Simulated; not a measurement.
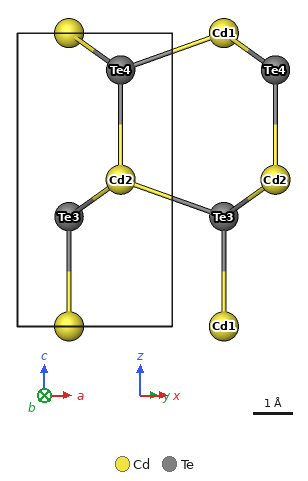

Energy scan for a crystal of CdTe (P6_3mc), in which the ratio of the cell's length along z to its lengths across, counted as 1 for the reference, is changed at fixed volume (a c/a path), with the atoms kept at their fractional coordinates. x, y and z are the Cartesian axes of the input. The picture shows the reference cell. The picture is a ball-and-stick view of the cell of the calculation, repeated 2 × 1 × 1 with one cell outlined, seen along the b axis.

The calculation used an electronic-structure code, DFT PBEsol, scalar-relativistic, plane waves, PAW. Settings: plane-wave cutoff 420 eV; k-point mesh 9 × 9 × 6; occupations gaussian; smearing width 0.05 eV; no spin polarisation. Energies (free energies at the smearing named) are counted from the cell as listed in its source, which wasn't relaxed.

Input file:
```yaml
crystal:
  lattice:
    - [4.6332671542, 0.0, 0.0]
    - [-2.3166335771, 4.012527058, 0.0]
    - [0.0, 0.0, 7.60243218]
  atoms:
    - { symbol: Cd, position: [0.3333333333, 0.6666666667, 0.00036456] }
    - { symbol: Cd, position: [0.6666666667, 0.3333333333, 0.50036456] }
    - { symbol: Te, position: [0.3333333333, 0.6666666667, 0.37463544] }
    - { symbol: Te, position: [0.6666666667, 0.3333333333, 0.87463544] }
basis:
  ecutwfc: 420
kpoints:
  mp_grid: { grid: [9, 9, 6] }
hamiltonian:
  xc: pbesol
scf:
  occupations: { method: gaussian, width: 0.05 }
output:
  forces: true
  stress: true
  eigenvalues: true
```

Launched with:
```bash
dft run input.yaml --threads 1 --pin off --max-ram 1228MiB --backend cpu --events-out ev --progress --plain --runs-dir out
```

What energies does the calculation give (the relative ratio: 0.85, 0.92, 0.96, 1.00, 1.10, 1.20)?

Answer.
| axial ratio over its reference value | energy change (meV/atom) |
| --- | --- |
| 0.85 | 158.0 |
| 0.92 | 37.5 |
| 0.96 | 8.5 |
| 1.00 | 0.0 |
| 1.10 | 40.1 |
| 1.20 | 132.9 |

Of the computed points the lowest is at the relative ratio 1.00, 0.0 meV/atom. The end points stand at 158.0 meV/atom (0.85) and 132.9 meV/atom (1.20). The unrelaxed reference is under a pressure of −1.3 GPa. The distortion keeps the space group P6_3mc. At the relative ratio 1.20 the cell of the drawing goes a 4.633 → 4.360 Å, b 4.633 → 4.360 Å, c 7.602 → 8.585 Å.

As a plot:

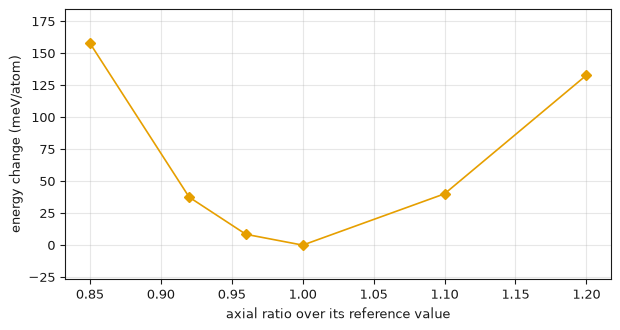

Cost: 6 of the runs behind this (PBEsol single point; inputs of 4 atoms) needed 14 to 19 s of wall time each (median 17 s), on one thread (processor not recorded). The program was a development build.
